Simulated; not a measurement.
System: MoTe2, space group P-6m2, 3 atoms in the cell, relaxed with r2SCAN+rVV10; a = 3.537 Å, c = 7.827 Å (hexagonal axes). Starting point: PBE, built-in PAW set, no spin polarisation, no spin-orbit coupling, 6×6×2 k mesh, 420 eV cutoff, fixed occupations. Many-body step: G0W0 with empty bands 253, screening cutoff 120 eV and frequency treatment contour deformation.

In PBE the smallest gap over these k points is 1.06 eV, with direct gaps of 1.07 eV at H, 1.13 eV at K and 1.62 eV at (0.17, 0.17, 0.00).

What does G0W0 give?

Answer. Over the k points that were corrected, the smallest gap goes from 1.06 eV in PBE (H to K) to 1.25 eV in G0W0 (H to (0.17, 0.17, 0.00)), a change of +0.19 eV (+18 %). Counted from the valence top, the lowest empty level moves by +0.34 eV at H, +0.33 eV at K and +0.15 eV at (0.17, 0.17, 0.00); over the 13 points that were corrected the shifts run from +0.11 to +0.39 eV: a spread of 0.28 eV on a mean of 0.26 eV, so one scissor shift doesn't describe this level. Only two empty levels a point were corrected, so a higher one could drop under them. The top filled level also moves against the valence top, by −0.41 eV at (0.00, 0.17, 0.00). The quasiparticle weight (renormalisation factor) lies between 0.69 and 0.75 for the top filled and first empty levels.

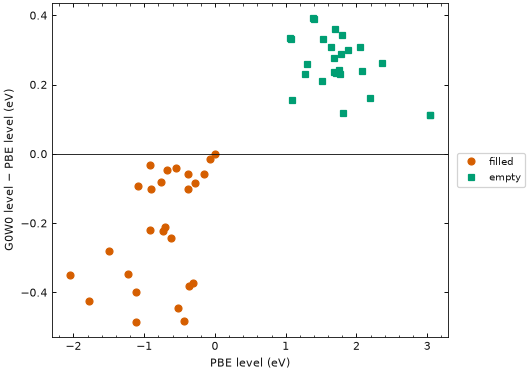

Change of each level from PBE to G0W0 against its PBE energy, both sets counted from their own valence top.

| k point | PBE direct gap (eV) | G0W0 direct gap (eV) |
| --- | --- | --- |
| H | 1.07 | 1.41 |
| K | 1.13 | 1.48 |
| (0.17, 0.17, 0.00) | 1.62 | 1.97 |

Spin-orbit coupling is left out, which matters for Te and Mo. The k mesh is thin for GW. The usual form of MoTe2 is the layered 2H one (or 1T′). Bands, cutoffs and mesh are finite, so these values aren't at the basis limit.

Timing: the run behind this (3 atoms in its input) took 4.9 min of wall time on 2 threads of Arm Neoverse V1, with a peak memory of 0.78 GiB. Command: `dft run input.yaml --threads 2 --pin off --max-ram 2211MiB --backend cpu --events-out ev --progress --plain --runs-dir out`. The host was shared, and the program was a development build.
